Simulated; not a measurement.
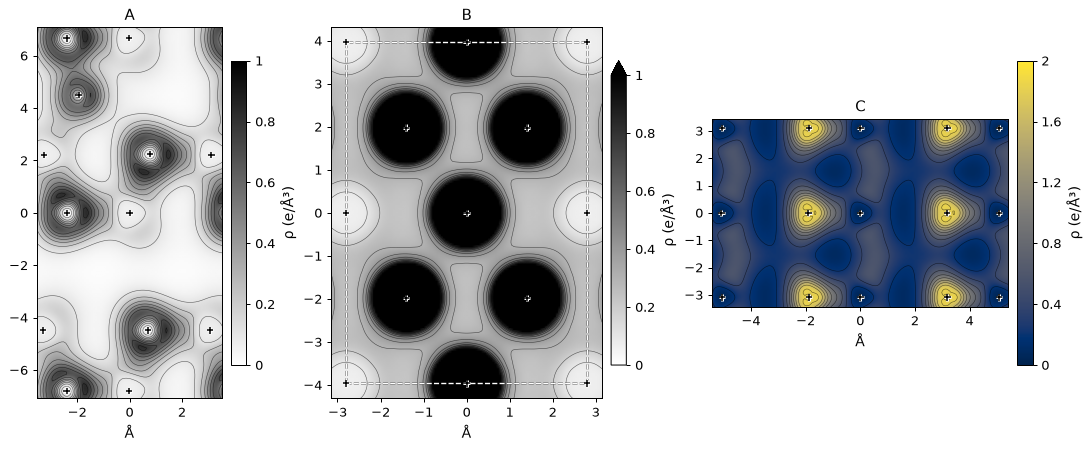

The valence charge density (pseudo) of 3 systems, each on a plane through atoms (crosses mark nuclei in the plane).

Method: DFT PBE, scalar-relativistic, plane waves, PAW.

System 1: AlNi3, the (110) plane of the conventional cell. Space group Fm-3m; a structure from a database of computed crystals, not necessarily the ambient phase; computed pressure about 7 GPa in this cell; computed without spin polarisation.

System 2: Al8BP8 (cell with a defect), the (011) plane of the calculation cell. Spin-polarised.

```cif
data_structure
_symmetry_space_group_name_H-M 'P 1'
_symmetry_Int_Tables_number 1
_cell_length_a 6.3808
_cell_length_b 7.7752
_cell_length_c 7.7752
_cell_angle_alpha 120.000
_cell_angle_beta 90.000
_cell_angle_gamma 90.000
_cell_volume 334.07
loop_
_atom_site_label
_atom_site_type_symbol
_atom_site_fract_x
_atom_site_fract_y
_atom_site_fract_z
_atom_site_occupancy
Al1 Al 0.00793 0.16278 0.32556 1
Al2 Al 0.01290 0.66667 0.33333 1
Al3 Al 0.00793 0.16278 0.83722 1
Al4 Al 0.00793 0.67444 0.83722 1
Al5 Al 0.50323 0.33793 0.16897 1
Al6 Al 0.50323 0.83103 0.16897 1
Al7 Al 0.49551 0.33333 0.66667 1
Al8 Al 0.50323 0.83103 0.66207 1
P1 P 0.63629 0.16121 0.32242 1
P2 P 0.63959 0.66667 0.33333 1
P3 P 0.63629 0.16121 0.83879 1
P4 P 0.63629 0.67758 0.83879 1
P5 P 0.13380 0.33458 0.16729 1
P6 P 0.13380 0.83271 0.16729 1
P7 P 0.12170 0.33333 0.66667 1
P8 P 0.13380 0.83271 0.66542 1
B1 B 0.70795 0.00000 0.00000 1
```

System 3: Si8C7 (cell with a defect), the (010) plane of the calculation cell. 

```
Si C
1.0
     0.00000    0.00000   -5.07429
     3.09194   -5.35539    0.00000
    -6.18387    0.00000    0.00000
Si C
8 7
Direct
  0.48871 0.16667 0.33333
  0.50237 0.66666 0.33332
  0.50237 0.16668 0.83334
  0.50237 0.66666 0.83334
  0.99800 0.33701 0.16299
  0.99800 0.82598 0.16299
  0.99800 0.33701 0.67402
  0.99991 0.83333 0.66667
  0.12802 0.66841 0.33682
  0.12802 0.16318 0.83159
  0.12802 0.66841 0.83159
  0.62485 0.33409 0.16591
  0.62485 0.83183 0.16591
  0.62485 0.33409 0.66817
  0.62708 0.83333 0.66667
```

Question: Match each panel to its system.

Answer: Panel A is system 2, Al8BP8: the plane holds Al, P and B. Al–P (2.38 Å): ρ at the midpoint is about 0.51 e/Å³. Panel B is system 1, AlNi3: the plane holds Al and Ni. Al–Ni (2.43 Å): ρ at the midpoint is about 0.32 e/Å³. Panel C is system 3, Si8C7: the plane holds Si and C. Si–C (1.89 Å): ρ at the midpoint is about 0.86 e/Å³.

Wall-clock times: PBE relaxation (2 runs, 15 to 17 atoms), 9.6 to 28 s each on 4 threads of Intel Xeon at 2.7 GHz; PBE single point (4 atoms), 22 s on one thread of Intel Xeon at 2.5 GHz (Skylake/Cascade Lake). Launch command of the longest: `dft run input.yaml --threads 4 --pin off --max-ram 10240MiB --backend cpu --events-out ev --progress --plain --runs-dir out`. This isn't a like-for-like benchmark. The hosts were shared with other jobs. The program was a development build.
